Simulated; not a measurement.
# Al₁₈Ga: single-point calculation (part 2 of 3)

Continued. System: Al₁₈Ga (slab, 19 atoms in the cell). Method: DFT PBE, scalar-relativistic, plane waves, PAW, PAW set soft_1, spin-polarised; cutoff 420 eV, 5×3×1 k-mesh, Gaussian smearing of 0.1 eV, collinear spins. The structure derives from a Materials Project entry.

Geometry of the input (Å; fractional positions):
```
5.7071  0.0000  0.0000
-1.4268  9.7015  0.0000
0.0000  0.0000  21.7904
Al 0.2662  0.0649  0.1836
Al 0.7662  0.0649  0.1836
Al 0.3355  0.3419  0.2293
Al 0.8355  0.3419  0.2293
Al 0.1493  0.5973  0.2384
Al 0.6493  0.5973  0.2384
Al 0.4632  0.8527  0.2475
Al 0.9632  0.8527  0.2475
Al 0.0320  0.1277  0.2937
Al 0.5320  0.1277  0.2937
Al 0.0998  0.4042  0.3453
Al 0.5998  0.4042  0.3453
Al 0.4144  0.6597  0.3524
Al 0.9144  0.6597  0.3524
Al 0.2263  0.9111  0.3608
Al 0.7263  0.9111  0.3608
Al 0.2962  0.1814  0.4034
Al 0.7962  0.1814  0.4034
Ga 0.2962  0.1814  0.5957
```

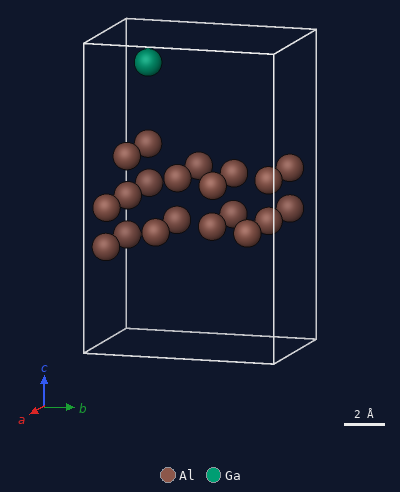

The input geometry (spheres-only view of the cell of the calculation, with the vacuum cut short, seen slightly off an axis). An atom can appear more than once, as a periodic image.

What the program printed, continued:
```
SCF iter   1: F=—  HF=-13455.060036 eV  |F-HF|=—  |Δ(HF+E_count)|=         —  Δρ=1.58e-2 (↑1.58e-2 ↓1.47e-2)  dr2=2.58e1  dr2_m=1.96e0  M=0.002 μB ∫|m|=0.029 μB  β_m=0.30  ethr=3.10e-3  p=0.000 e·Å  D=6.38e-8 V/Å  ΔV_dip=-0.00 eV  dr2_dipole=2.87e0  V_vac-E_F(+/−)=5.99/5.99 eV  ⟨swp⟩=8.0  Hψ=4668  notcnv=0  defer=2
efield: sawtooth ramp at fractional position 0.8696 (placed from the atoms, in the widest stretch of the axis that holds none; the zero of the levels goes with the place), width 0.0400; the density the first Hamiltonian is built on has a dipole p = 0.000 e·Å; the dipole correction subtracts the counter field D = 6.38e-8 V/Å, which shifts the + side's vacuum level by -0.00 eV against the − side's; the planar-averaged density in the ramp window peaks in size at 4.6e-6 e/Å³
preconditioner: auto → LDOS  [metal: Δε(μ)=0.038 eV  Ē_g=6.060 eV  σ=0.100 eV  W_gap=0.21  n_scr=106 (ndim 8)  ℏωp=8.1 eV  f_vac=0.516  D(μ)=11.46/eV (n_scr^D=40)]
spin=Collinear: LDOS preconditioning applied to the charge; magnetization (m = ρ↑ − ρ↓) channel mixes plain (no charge-response kernel on spin).
SCF iter   2: F=—  HF=-13450.844213 eV  |F-HF|=—  |Δ(HF+E_count)|=    4.22e0  Δρ=1.05e-2 (↑1.05e-2 ↓1.05e-2)  dr2=7.52e0  dr2_m=9.59e-1  M=0.118 μB ∫|m|=0.170 μB  β_m=0.30  ethr=3.10e-3  p=0.813 e·Å  D=1.22e-1 V/Å  ΔV_dip=-2.66 eV  dr2_dipole=8.25e-2  V_vac-E_F(+/−)=2.87/5.53 eV  ⟨swp⟩=3.9  Hψ=1640  notcnv=0  defer=162  κ⁻¹=1.0e0(r=1)
SCF iter   3: F=—  HF=-13456.794979 eV  |F-HF|=—  |Δ(HF+E_count)|=    5.95e0  Δρ=1.54e-2 (↑1.19e-2 ↓1.54e-2)  dr2=1.62e2  dr2_m=4.82e-1  M=0.015 μB ∫|m|=0.070 μB  β_m=0.30  ethr=3.10e-3  p=1.294 e·Å  D=1.94e-1 V/Å  ΔV_dip=-4.23 eV  dr2_dipole=9.71e1  V_vac-E_F(+/−)=1.41/5.64 eV  ⟨swp⟩=6.9  Hψ=1951  notcnv=0  defer=159  κ⁻¹=3.7e-3(r=2)
SCF iter   4: F=—  HF=-13473.788230 eV  |F-HF|=—  |Δ(HF+E_count)|=    1.70e1  Δρ=1.69e-2 (↑1.44e-2 ↓1.69e-2)  dr2=3.74e2  dr2_m=2.37e-1  M=0.009 μB ∫|m|=0.048 μB  β_m=0.30  ethr=3.10e-3  p=2.095 e·Å  D=3.14e-1 V/Å  ΔV_dip=-6.85 eV  dr2_dipole=3.12e2  V_vac-E_F(+/−)=-1.18/5.67 eV  ⟨swp⟩=17.6  Hψ=6472  notcnv=0  defer=187  κ⁻¹=2.8e-3(r=3)
SCF iter   5: F=—  HF=-13473.290505 eV  |F-HF|=—  |Δ(HF+E_count)|=   4.98e-1  Δρ=1.61e-2 (↑1.44e-2 ↓1.61e-2)  dr2=3.63e2  dr2_m=1.16e-1  M=0.009 μB ∫|m|=0.039 μB  β_m=0.30  ethr=3.10e-3  p=2.096 e·Å  D=3.14e-1 V/Å  ΔV_dip=-6.85 eV  dr2_dipole=3.01e2  V_vac-E_F(+/−)=-1.09/5.76 eV  ⟨swp⟩=4.0  Hψ=1249  notcnv=0  defer=173  κ⁻¹=1.6e-4(r=4)
SCF iter   6: F=—  HF=-13470.410508 eV  |F-HF|=—  |Δ(HF+E_count)|=    2.88e0  Δρ=1.51e-2 (↑1.39e-2 ↓1.51e-2)  dr2=2.98e2  dr2_m=5.72e-2  M=0.002 μB ∫|m|=0.031 μB  β_m=0.30  ethr=3.10e-3  p=1.958 e·Å  D=2.94e-1 V/Å  ΔV_dip=-6.40 eV  dr2_dipole=2.27e2  V_vac-E_F(+/−)=-0.83/5.57 eV  ⟨swp⟩=5.0  Hψ=1065  notcnv=0  defer=178  κ⁻¹=2.1e-5(r=5)
SCF iter   7: F=—  HF=-13464.460757 eV  |F-HF|=—  |Δ(HF+E_count)|=    5.95e0  Δρ=1.35e-2 (↑1.26e-2 ↓1.35e-2)  dr2=1.98e2  dr2_m=2.83e-2  M=-0.005 μB ∫|m|=0.019 μB  β_m=0.30  ethr=3.10e-3  p=1.630 e·Å  D=2.44e-1 V/Å  ΔV_dip=-5.33 eV  dr2_dipole=1.20e2  V_vac-E_F(+/−)=-0.04/5.29 eV  ⟨swp⟩=5.5  Hψ=1504  notcnv=0  defer=174  κ⁻¹=1.2e-5(r=6)
SCF iter   8: F=—  HF=-13467.414907 eV  |F-HF|=—  |Δ(HF+E_count)|=    2.95e0  Δρ=1.39e-2 (↑1.33e-2 ↓1.39e-2)  dr2=2.56e2  dr2_m=1.40e-2  M=-0.002 μB ∫|m|=0.014 μB  β_m=0.30  ethr=3.10e-3  p=1.767 e·Å  D=2.65e-1 V/Å  ΔV_dip=-5.78 eV  dr2_dipole=1.89e2  V_vac-E_F(+/−)=-0.47/5.31 eV  ⟨swp⟩=3.8  Hψ=1059  notcnv=0  defer=170  κ⁻¹=8.7e-6(r=7)
SCF iter   9: F=—  HF=-13467.693850 eV  |F-HF|=—  |Δ(HF+E_count)|=   2.79e-1  Δρ=1.38e-2 (↑1.34e-2 ↓1.38e-2)  dr2=2.61e2  dr2_m=6.95e-3  M=-0.002 μB ∫|m|=0.012 μB  β_m=0.30  ethr=3.10e-3  p=1.786 e·Å  D=2.68e-1 V/Å  ΔV_dip=-5.84 eV  dr2_dipole=1.97e2  V_vac-E_F(+/−)=-0.53/5.32 eV  ⟨swp⟩=3.0  Hψ=926  notcnv=0  defer=172  κ⁻¹=2.6e-6(r=8)
SCF iter  10: F=—  HF=-13469.578273 eV  |F-HF|=—  |Δ(HF+E_count)|=    1.88e0  Δρ=1.41e-2 (↑1.38e-2 ↓1.41e-2)  dr2=3.26e2  dr2_m=3.45e-3  M=-0.001 μB ∫|m|=0.013 μB  β_m=0.30  ethr=3.10e-3  p=1.867 e·Å  D=2.80e-1 V/Å  ΔV_dip=-6.10 eV  dr2_dipole=2.82e2  V_vac-E_F(+/−)=-0.69/5.43 eV  ⟨swp⟩=4.9  Hψ=1271  notcnv=0  defer=170  κ⁻¹=1.4e-6(r=8)
SCF iter  11: F=—  HF=-13469.516107 eV  |F-HF|=—  |Δ(HF+E_count)|=   6.22e-2  Δρ=1.37e-2 (↑1.35e-2 ↓1.37e-2)  dr2=3.68e2  dr2_m=1.69e-3  M=-0.002 μB ∫|m|=0.012 μB  β_m=0.30  ethr=3.10e-3  p=1.951 e·Å  D=2.93e-1 V/Å  ΔV_dip=-6.38 eV  dr2_dipole=3.51e2  V_vac-E_F(+/−)=-0.86/5.54 eV  ⟨swp⟩=7.8  Hψ=2276  notcnv=0  defer=169  κ⁻¹=2.7e-6(r=8)
SCF iter  12: F=—  HF=-13461.864402 eV  |F-HF|=—  |Δ(HF+E_count)|=    7.65e0  Δρ=1.29e-2 (↑1.28e-2 ↓1.29e-2)  dr2=9.95e1  dr2_m=8.66e-4  M=0.004 μB ∫|m|=0.020 μB  β_m=0.30  ethr=3.10e-3  p=-0.601 e·Å  D=-9.01e-2 V/Å  ΔV_dip=1.96 eV  dr2_dipole=4.19e1  V_vac-E_F(+/−)=5.86/4.02 eV  ⟨swp⟩=11.8  Hψ=4279  notcnv=0  defer=177  κ⁻¹=3.4e-7(r=8)
SCF iter  13: F=—  HF=-13451.083362 eV  |F-HF|=—  |Δ(HF+E_count)|=    1.08e1  Δρ=3.96e-3 (↑3.96e-3 ↓3.81e-3)  dr2=6.12e0  dr2_m=4.40e-4  M=0.000 μB ∫|m|=0.011 μB  β_m=0.30  ethr=3.10e-3  p=0.699 e·Å  D=1.05e-1 V/Å  ΔV_dip=-2.29 eV  dr2_dipole=1.10e0  V_vac-E_F(+/−)=2.20/4.56 eV  ⟨swp⟩=7.2  Hψ=2362  notcnv=0  defer=149  κ⁻¹=3.2e-7(r=8)
SCF iter  14: F=—  HF=-13452.296827 eV  |F-HF|=—  |Δ(HF+E_count)|=    1.21e0  Δρ=5.25e-3 (↑5.25e-3 ↓5.25e-3)  dr2=6.01e1  dr2_m=2.16e-4  M=0.000 μB ∫|m|=0.016 μB  β_m=0.30  ethr=3.10e-3  p=0.917 e·Å  D=1.38e-1 V/Å  ΔV_dip=-3.00 eV  dr2_dipole=4.71e1  V_vac-E_F(+/−)=1.73/4.81 eV  ⟨swp⟩=6.2  Hψ=1789  notcnv=0  defer=150  κ⁻¹=3.1e-7(r=8)
SCF iter  15: F=—  HF=-13453.949965 eV  |F-HF|=—  |Δ(HF+E_count)|=    1.65e0  Δρ=8.26e-3 (↑8.25e-3 ↓8.26e-3)  dr2=1.18e2  dr2_m=1.09e-4  M=0.002 μB ∫|m|=0.014 μB  β_m=0.30  ethr=3.10e-3  p=1.236 e·Å  D=1.85e-1 V/Å  ΔV_dip=-4.04 eV  dr2_dipole=8.24e1  V_vac-E_F(+/−)=1.04/5.14 eV  ⟨swp⟩=4.8  Hψ=1383  notcnv=0  defer=139  κ⁻¹=2.8e-7(r=8)
SCF iter  16: F=—  HF=-13450.824588 eV  |F-HF|=—  |Δ(HF+E_count)|=    3.13e0  Δρ=3.44e-3 (↑3.44e-3 ↓3.40e-3)  dr2=1.88e1  dr2_m=5.56e-5  M=0.001 μB ∫|m|=0.008 μB  β_m=0.33  ethr=3.10e-3  p=1.093 e·Å  D=1.64e-1 V/Å  ΔV_dip=-3.57 eV  dr2_dipole=1.60e1  V_vac-E_F(+/−)=1.11/4.73 eV  ⟨swp⟩=4.1  Hψ=1314  notcnv=0  defer=145
Mixer restart at iter 16: flushing history
spin-set hold released at iteration 16 (site moments' squared step at or under half its running peak, from the soft ceiling on): the magnetisation degrees of freedom join the quasi-Newton model from the next iteration; the mixer history was flushed
SCF iter  17: F=—  HF=-13450.359543 eV  |F-HF|=—  |Δ(HF+E_count)|=   4.65e-1  Δρ=2.27e-3 (↑2.27e-3 ↓2.25e-3)  dr2=7.94e0  dr2_m=2.63e-5  M=0.003 μB ∫|m|=0.007 μB  β_m=0.65  ethr=3.10e-3  p=1.050 e·Å  D=1.57e-1 V/Å  ΔV_dip=-3.43 eV  dr2_dipole=6.84e0  V_vac-E_F(+/−)=1.12/4.59 eV  ⟨swp⟩=2.4  Hψ=992  notcnv=0  defer=138
density mixer auto → msr1: a metal under ldos (density of states about μ 1.12 of a free-electron gas's, 106 screened modes)
SCF iter  18: F=—  HF=-13449.890551 eV  |F-HF|=—  |Δ(HF+E_count)|=   4.69e-1  Δρ=1.35e-3 (↑1.34e-3 ↓1.35e-3)  dr2=9.56e-1  dr2_m=9.22e-7  M=0.004 μB ∫|m|=0.010 μB  β_m=0.82  ethr=3.10e-3  p=0.955 e·Å  D=1.43e-1 V/Å  ΔV_dip=-3.12 eV  dr2_dipole=3.72e-2  V_vac-E_F(+/−)=1.14/4.26 eV  ⟨swp⟩=4.7  Hψ=1173  notcnv=0  defer=136
SCF iter  19: F=—  HF=-13449.745822 eV  |F-HF|=—  |Δ(HF+E_count)|=   1.45e-1  Δρ=9.64e-4 (↑9.62e-4 ↓9.64e-4)  dr2=6.42e-1  dr2_m=3.13e-7  M=0.007 μB ∫|m|=0.010 μB  β_m=0.91  ethr=1.43e-3  p=0.703 e·Å  D=1.05e-1 V/Å  ΔV_dip=-2.30 eV  dr2_dipole=1.67e-1  V_vac-E_F(+/−)=1.85/4.15 eV  ⟨swp⟩=3.6  Hψ=1662  notcnv=0  defer=147
SCF iter  20: F=—  HF=-13449.733291 eV  |F-HF|=—  |Δ(HF+E_count)|=   1.25e-2  Δρ=5.89e-4 (↑5.75e-4 ↓5.89e-4)  dr2=5.76e-2  dr2_m=2.07e-6  M=0.014 μB ∫|m|=0.016 μB  β_m=0.83  ethr=9.59e-4  p=0.428 e·Å  D=6.42e-2 V/Å  ΔV_dip=-1.40 eV  dr2_dipole=2.35e-2  V_vac-E_F(+/−)=2.73/4.14 eV  ⟨swp⟩=2.4  Hψ=1099  notcnv=0  defer=145
SCF iter  21: F=—  HF=-13449.742572 eV  |F-HF|=—  |Δ(HF+E_count)|=   9.28e-3  Δρ=4.65e-4 (↑4.65e-4 ↓4.51e-4)  dr2=5.57e-2  dr2_m=5.41e-6  M=0.023 μB ∫|m|=0.025 μB  β_m=0.71  ethr=8.60e-5  p=0.402 e·Å  D=6.04e-2 V/Å  ΔV_dip=-1.32 eV  dr2_dipole=1.10e-2  V_vac-E_F(+/−)=2.82/4.13 eV  ⟨swp⟩=2.7  Hψ=1658  notcnv=0  defer=146
SCF iter  22: F=—  HF=-13449.740354 eV  |F-HF|=—  |Δ(HF+E_count)|=   2.22e-3  Δρ=2.32e-4 (↑2.32e-4 ↓2.00e-4)  dr2=2.31e-2  dr2_m=1.04e-5  M=0.034 μB ∫|m|=0.036 μB  β_m=0.84  ethr=8.31e-5  p=0.411 e·Å  D=6.17e-2 V/Å  ΔV_dip=-1.34 eV  dr2_dipole=3.48e-3  V_vac-E_F(+/−)=2.78/4.13 eV  ⟨swp⟩=2.2  Hψ=948  notcnv=0  defer=143
SCF iter  23: F=—  HF=-13449.740838 eV  |F-HF|=—  |Δ(HF+E_count)|=   4.83e-4  Δρ=1.09e-4 (↑1.09e-4 ↓6.69e-5)  dr2=2.75e-3  dr2_m=4.14e-5  M=0.069 μB ∫|m|=0.074 μB  β_m=0.92  ethr=3.44e-5  p=0.437 e·Å  D=6.56e-2 V/Å  ΔV_dip=-1.43 eV  dr2_dipole=4.43e-4  V_vac-E_F(+/−)=2.70/4.13 eV  ⟨swp⟩=1.5  Hψ=713  notcnv=0  defer=142
SCF iter  24: F=—  HF=-13449.741889 eV  |F-HF|=—  |Δ(HF+E_count)|=   1.05e-3  Δρ=1.35e-4 (↑1.26e-4 ↓1.35e-4)  dr2=6.95e-5  dr2_m=1.87e-4  M=0.150 μB ∫|m|=0.161 μB  β_m=0.96  ethr=4.10e-6  p=0.445 e·Å  D=6.67e-2 V/Å  ΔV_dip=-1.45 eV  dr2_dipole=2.06e-5  V_vac-E_F(+/−)=2.69/4.14 eV  ⟨swp⟩=2.1  Hψ=1152  notcnv=0  defer=142
SCF iter  25: F=—  HF=-13449.744530 eV  |F-HF|=—  |Δ(HF+E_count)|=   2.64e-3  Δρ=2.28e-4 (↑2.28e-4 ↓2.15e-4)  dr2=3.81e-4  dr2_m=5.33e-4  M=0.269 μB ∫|m|=0.287 μB  β_m=0.96  ethr=1.04e-7  p=0.440 e·Å  D=6.61e-2 V/Å  ΔV_dip=-1.44 eV  dr2_dipole=1.42e-4  V_vac-E_F(+/−)=2.70/4.14 eV  ⟨swp⟩=3.8  Hψ=1729  notcnv=0  defer=142
SCF iter  26: F=—  HF=-13449.753217 eV  |F-HF|=—  |Δ(HF+E_count)|=   8.69e-3  Δρ=3.74e-4 (↑3.74e-4 ↓2.78e-4)  dr2=5.99e-3  dr2_m=1.12e-3  M=0.484 μB ∫|m|=0.514 μB  β_m=0.98  ethr=1.04e-7  p=0.440 e·Å  D=6.60e-2 V/Å  ΔV_dip=-1.44 eV  dr2_dipole=2.80e-3  V_vac-E_F(+/−)=2.70/4.14 eV  ⟨swp⟩=4.2  Hψ=1810  notcnv=0  defer=142  recentre
SCF iter  27: F=-13449.753309 eV  HF=-13449.753251 eV  |F-HF|=5.73e-5  |Δ(HF+E_count)|=   3.39e-5  Δρ=3.61e-4 (↑3.61e-4 ↓2.82e-4)  dr2=4.10e-3  dr2_m=1.06e-3  M=0.478 μB ∫|m|=0.509 μB  β_m=0.99  ethr=1.04e-7  p=0.434 e·Å  D=6.51e-2 V/Å  ΔV_dip=-1.42 eV  dr2_dipole=1.62e-3  V_vac-E_F(+/−)=2.73/4.14 eV  ⟨swp⟩=2.5  Hψ=1333  notcnv=0  defer=142
SCF iter  28: F=-13449.748527 eV  HF=-13449.745470 eV  |F-HF|=3.06e-3  |Δ(HF+E_count)|=   7.78e-3  Δρ=2.41e-4 (↑2.34e-4 ↓2.41e-4)  dr2=3.35e-5  dr2_m=6.21e-4  M=0.302 μB ∫|m|=0.322 μB  β_m=0.91  ethr=1.04e-7  p=0.440 e·Å  D=6.59e-2 V/Å  ΔV_dip=-1.44 eV  dr2_dipole=2.59e-10  V_vac-E_F(+/−)=2.70/4.14 eV  ⟨swp⟩=4.2  Hψ=1838  notcnv=0  defer=142  recentre
SCF iter  29: F=-13449.734648 eV  HF=-13449.762937 eV  |F-HF|=2.83e-2  |Δ(HF+E_count)|=   1.75e-2  Δρ=4.50e-4 (↑4.50e-4 ↓2.15e-4)  dr2=2.27e-2  dr2_m=1.07e-3  M=0.667 μB ∫|m|=0.705 μB  β_m=0.84  ethr=5.00e-8  p=0.431 e·Å  D=6.46e-2 V/Å  ΔV_dip=-1.41 eV  dr2_dipole=1.20e-2  V_vac-E_F(+/−)=2.74/4.15 eV  ⟨swp⟩=5.6  Hψ=2447  notcnv=0  defer=142  recentre
SCF iter  30: F=-13449.734191 eV  HF=-13449.763352 eV  |F-HF|=2.92e-2  |Δ(HF+E_count)|=   4.14e-4  Δρ=4.38e-4 (↑4.38e-4 ↓1.86e-4)  dr2=2.34e-2  dr2_m=9.60e-4  M=0.659 μB ∫|m|=0.697 μB  β_m=0.99  ethr=5.00e-8  p=0.430 e·Å  D=6.45e-2 V/Å  ΔV_dip=-1.41 eV  dr2_dipole=1.20e-2  V_vac-E_F(+/−)=2.75/4.15 eV  ⟨swp⟩=3.5  Hψ=1868  notcnv=0  defer=142  recentre
SCF iter  31: F=-13449.753738 eV  HF=-13449.757550 eV  |F-HF|=3.81e-3  |Δ(HF+E_count)|=   5.80e-3  Δρ=3.80e-4 (↑3.80e-4 ↓2.74e-4)  dr2=6.62e-3  dr2_m=1.09e-3  M=0.566 μB ∫|m|=0.600 μB  β_m=0.36  ethr=5.00e-8  p=0.436 e·Å  D=6.54e-2 V/Å  ΔV_dip=-1.42 eV  dr2_dipole=3.12e-3  V_vac-E_F(+/−)=2.72/4.15 eV  ⟨swp⟩=4.5  Hψ=1940  notcnv=0  defer=142
SCF iter  32: F=-13449.756979 eV  HF=-13449.760744 eV  |F-HF|=3.77e-3  |Δ(HF+E_count)|=   3.19e-3  Δρ=3.53e-4 (↑3.53e-4 ↓2.63e-4)  dr2=6.11e-3  dr2_m=9.67e-4  M=0.633 μB ∫|m|=0.669 μB  β_m=0.54  ethr=5.00e-8  p=0.438 e·Å  D=6.57e-2 V/Å  ΔV_dip=-1.43 eV  dr2_dipole=3.00e-3  V_vac-E_F(+/−)=2.71/4.15 eV  ⟨swp⟩=3.7  Hψ=1716  notcnv=0  defer=142
SCF iter  33: F=-13449.762428 eV  HF=-13449.765518 eV  |F-HF|=3.09e-3  |Δ(HF+E_count)|=   4.77e-3  Δρ=2.57e-4 (↑2.57e-4 ↓2.01e-4)  dr2=4.32e-3  dr2_m=5.12e-4  M=0.740 μB ∫|m|=0.785 μB  β_m=0.91  ethr=5.00e-8  p=0.439 e·Å  D=6.58e-2 V/Å  ΔV_dip=-1.43 eV  dr2_dipole=2.35e-3  V_vac-E_F(+/−)=2.71/4.15 eV  ⟨swp⟩=4.9  Hψ=2290  notcnv=0  defer=142
SCF iter  34: F=-13449.760908 eV  HF=-13449.765625 eV  |F-HF|=4.72e-3  |Δ(HF+E_count)|=   1.08e-4  Δρ=2.15e-4 (↑9.95e-5 ↓2.15e-4)  dr2=4.44e-3  dr2_m=2.47e-4  M=0.668 μB ∫|m|=0.713 μB  β_m=0.91  ethr=5.00e-8  p=0.426 e·Å  D=6.39e-2 V/Å  ΔV_dip=-1.39 eV  dr2_dipole=1.93e-3  V_vac-E_F(+/−)=2.76/4.15 eV  ⟨swp⟩=4.4  Hψ=2081  notcnv=0  defer=142  recentre
SCF iter  35: F=-13449.758722 eV  HF=-13449.768615 eV  |F-HF|=9.89e-3  |Δ(HF+E_count)|=   2.99e-3  Δρ=1.61e-4 (↑1.61e-4 ↓5.62e-5)  dr2=7.05e-3  dr2_m=9.33e-5  M=0.817 μB ∫|m|=0.871 μB  β_m=0.91  ethr=5.00e-8  p=0.425 e·Å  D=6.38e-2 V/Å  ΔV_dip=-1.39 eV  dr2_dipole=4.12e-3  V_vac-E_F(+/−)=2.76/4.15 eV  ⟨swp⟩=4.9  Hψ=2257  notcnv=0  defer=142  recentre
SCF iter  36: F=-13449.766355 eV  HF=-13449.768934 eV  |F-HF|=2.58e-3  |Δ(HF+E_count)|=   3.19e-4  Δρ=8.11e-5 (↑8.11e-5 ↓6.04e-5)  dr2=1.64e-3  dr2_m=1.27e-5  M=0.809 μB ∫|m|=0.865 μB  β_m=0.73  ethr=5.00e-8  p=0.416 e·Å  D=6.24e-2 V/Å  ΔV_dip=-1.36 eV  dr2_dipole=9.57e-4  V_vac-E_F(+/−)=2.79/4.15 eV  ⟨swp⟩=3.7  Hψ=1978  notcnv=0  defer=142
SCF iter  37: F=-13449.768633 eV  HF=-13449.768810 eV  |F-HF|=1.77e-4  |Δ(HF+E_count)|=   1.24e-4  Δρ=3.01e-5 (↑3.01e-5 ↓1.97e-5)  dr2=1.41e-4  dr2_m=4.82e-6  M=0.796 μB ∫|m|=0.852 μB  β_m=0.87  ethr=5.00e-8  p=0.413 e·Å  D=6.20e-2 V/Å  ΔV_dip=-1.35 eV  dr2_dipole=9.67e-5  V_vac-E_F(+/−)=2.80/4.15 eV  ⟨swp⟩=3.1  Hψ=1389  notcnv=0  defer=142
SCF iter  38: F=-13449.768839 eV  HF=-13449.768837 eV  |F-HF|=2.19e-6  |Δ(HF+E_count)|=   2.67e-5  Δρ=1.46e-5 (↑1.46e-5 ↓8.51e-6)  dr2=1.14e-5  dr2_m=1.00e-6  M=0.802 μB ∫|m|=0.859 μB  β_m=0.93  ethr=5.00e-8  p=0.411 e·Å  D=6.16e-2 V/Å  ΔV_dip=-1.34 eV  dr2_dipole=4.29e-6  V_vac-E_F(+/−)=2.81/4.15 eV  ⟨swp⟩=2.8  Hψ=1289  notcnv=0  defer=142
SCF iter  39: F=-13449.768818 eV  HF=-13449.768849 eV  |F-HF|=3.14e-5  |Δ(HF+E_count)|=   1.28e-5  Δρ=1.03e-5 (↑1.03e-5 ↓5.33e-6)  dr2=2.85e-5  dr2_m=1.73e-7  M=0.798 μB ∫|m|=0.856 μB  β_m=0.91  ethr=1.70e-8  p=0.409 e·Å  D=6.14e-2 V/Å  ΔV_dip=-1.34 eV  dr2_dipole=8.46e-6  V_vac-E_F(+/−)=2.82/4.15 eV  ⟨swp⟩=2.2  Hψ=1280  notcnv=0  defer=142
SCF iter  40: F=-13449.768828 eV  HF=-13449.768850 eV  |F-HF|=2.16e-5  |Δ(HF+E_count)|=   4.86e-7  Δρ=5.19e-6 (↑5.19e-6 ↓3.55e-6)  dr2=1.66e-5  dr2_m=1.27e-8  M=0.798 μB ∫|m|=0.855 μB  β_m=0.92  ethr=1.70e-8  p=0.409 e·Å  D=6.14e-2 V/Å  ΔV_dip=-1.34 eV  dr2_dipole=6.59e-6  V_vac-E_F(+/−)=2.82/4.15 eV  ⟨swp⟩=2.0  Hψ=972  notcnv=0  defer=142
```

Timing: the PBE single point behind this (19 atoms in its input) took 3.1 min of wall time on one thread of AMD EPYC 9R45 (Zen 5), with a peak memory of 1.7 GiB. The command was `dft run input.yaml --threads 1 --pin off --max-ram 3072MiB --backend cpu --events-out ev --progress --plain --runs-dir out`. The host was shared, so the time is rough. The program was a development build.
